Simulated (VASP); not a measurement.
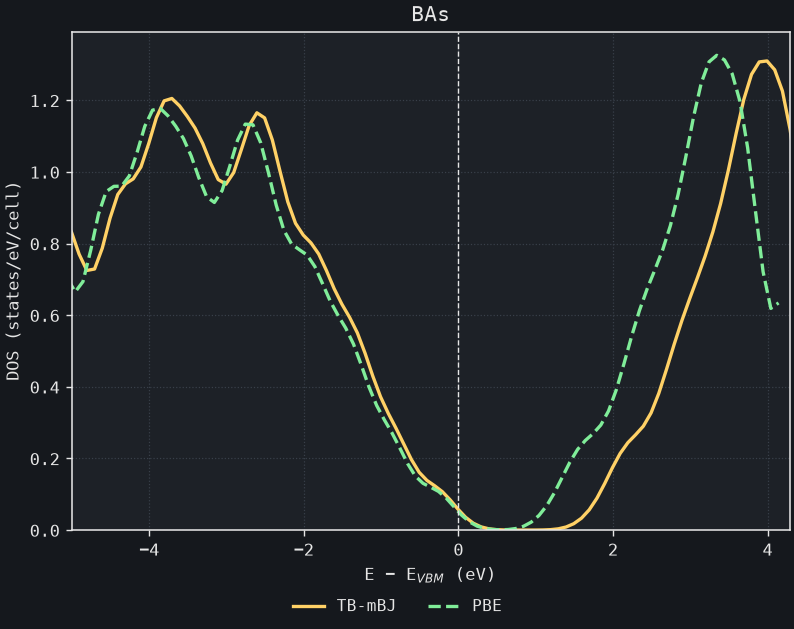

Total densities of states of zincblende BAs, space group F-43m, 2 atoms in the primitive cell (cubic a = 4.777 Å), by two methods on the same cell. The DOS curves are built from the levels of the k mesh with Gaussians 0.55 eV wide, which also blur the band edges; ripples of that width can come from the mesh. Each is counted from its own valence-band top.

Question: How do the methods compare?

Answer: TB-mBJ gives a gap of 1.75 eV and PBE gives a gap of 1.18 eV. No single filled peak stands out in both curves.

Settings. TB-mBJ: VASP PAW PBE potentials, release 64 (B, As), no spin polarisation, no spin-orbit coupling, 10×10×10 k mesh, 520 eV cutoff, Gaussian smearing of 0.03 eV (VASP 6.6.1). PBE: VASP PAW PBE potentials, release 64 (B, As), no spin polarisation, no spin-orbit coupling, 10×10×10 k mesh, 520 eV cutoff, Gaussian smearing of 0.03 eV (VASP 6.6.1).

Gaps are the smallest over all k points computed. Spin-orbit coupling is left out, which matters for As. LDA, GGA and most meta-GGA functionals understate gaps. TB-mBJ: the PAW data sets were made with another functional. TB-mBJ: this is a model potential built to give gaps, with no total energy.

Wall time of the runs with 2 atoms in the input: PBE band structure, 38 s; TB-mBJ band structure, 56 s. They ran on one MPI rank of Intel Xeon Platinum 8375C (Ice Lake). Launch command: `mpirun -np 1 vasp_std > vasp.out`. This isn't a like-for-like benchmark. The hosts were shared with other jobs.
